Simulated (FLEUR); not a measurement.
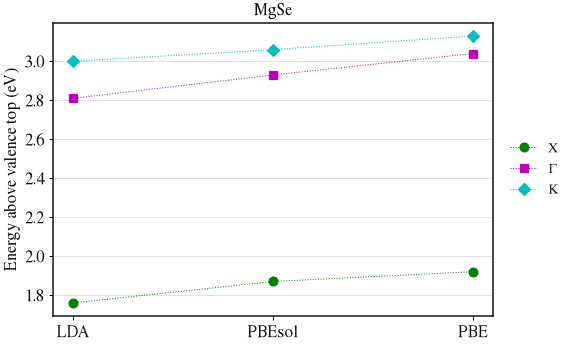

Lowest conduction level at each named k point, counted from the valence-band top at Γ, by several methods on one cell of rocksalt MgSe, space group Fm-3m, 2 atoms in the primitive cell, volume scaled by a factor 0.94; cubic a = 5.340 Å. All runs are without spin-orbit coupling and carry no moments.

| method | program | X (eV) | Γ (eV) | K (eV) |
| --- | --- | --- | --- | --- |
| LDA | FLEUR | 1.76 | 2.81 | 3.00 |
| PBEsol | FLEUR | 1.87 | 2.93 | 3.06 |
| PBE | FLEUR | 1.92 | 3.04 | 3.13 |

Q: One method is left out: r2SCAN. Predict its row. It was run as: r2SCAN, all-electron, 8×8×8 k mesh, Fermi-Dirac smearing of 0.05 eV (FLEUR).

A: A meta-GGA of this kind opens the gap over the LDA and GGA values shown, the highest of which is 1.92 eV (PBE) at X. r2SCAN gives 2.60 eV at X, 3.98 eV at Γ and 3.78 eV at K, which is +0.68 eV from PBE at X.

Q: Does r2SCAN shift these levels rigidly from PBE?

A: The shifts are +0.68 eV at X, +0.94 eV at Γ and +0.65 eV at K, and at points that aren't plotted +0.70 eV (L) and +0.64 eV (W): over the named points that both runs hold, a spread of 0.30 eV on a mean of 0.72 eV, so one shift doesn't describe them.

Q: How do the methods rank at X?

A: From low to high: LDA 1.76, PBEsol 1.87, PBE 1.92, r2SCAN 2.60 eV.

Settings. LDA: all-electron, 8×8×8 k mesh, Fermi-Dirac smearing of 0.05 eV (FLEUR). PBEsol: all-electron, 8×8×8 k mesh, Fermi-Dirac smearing of 0.05 eV (FLEUR MaX-R8.1 (later development tree)). PBE: all-electron, 8×8×8 k mesh, Fermi-Dirac smearing of 0.05 eV (FLEUR MaX-R8.1 (later development tree)).

These are four of the 5 methods that were run on this cell. Spin-orbit coupling is left out, which matters for Se. LDA, GGA and most meta-GGA functionals understate gaps. r2SCAN: the meta-GGA is that of a development version, with a GGA for the radial functions and cores and without core tails.

Wall time of the runs with 2 atoms in the input: PBE equation of state, 29 s; LDA equation of state, 34 s; PBEsol equation of state, 37 s; r2SCAN equation of state, 39 s. They ran on one thread of various AMD EPYC and Arm Neoverse processors. Launch command: `inpgen -f crystal.txt -profile fastHighL; fleur_MPI`. This isn't a like-for-like benchmark. The hosts were shared, so the times are rough.
